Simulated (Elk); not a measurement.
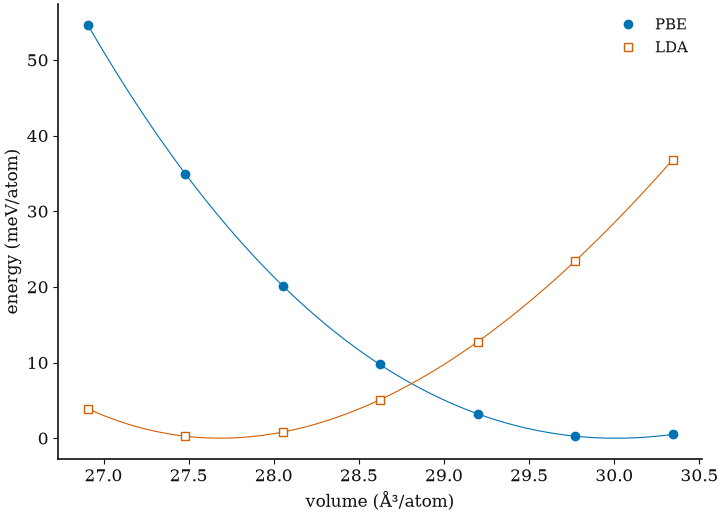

The figure shows the energy against volume, with one curve for each functional, for GaSb (space group F-43m).

Calculation (Elk 11.2.3 (patched build)): all-electron LAPW DFT, no spin polarisation; energies at scaled volumes of the given cell, shape and fractions fixed, counted from the fit's minimum, third-order Birch-Murnaghan fit. All runs: no spin polarisation.

- k mesh: 8×8×8
- occupations: Fermi–Dirac
- smearing width: 0.05 eV
- potentials: APW+lo converged

Tabulate the plotted points.

PBE:
```tsv
volume (Å³/atom)	energy (meV/atom)
26.91	54.65
27.48	34.96
28.05	20.16
28.62	9.74
29.20	3.24
29.77	0.25
30.34	0.51
```

LDA:
```tsv
volume (Å³/atom)	energy (meV/atom)
26.91	3.88
27.48	0.28
28.05	0.80
28.62	5.07
29.20	12.75
29.77	23.41
30.34	36.79
```

Wall times with 2 atoms in the input: PBE single point, 11 min on 4 threads of Intel Xeon Platinum 8175M (Skylake/Cascade Lake); LDA equation of state, 11 min on 4 threads of Arm Neoverse V1. Each time covers all that its run computed. The hosts were shared with other jobs.
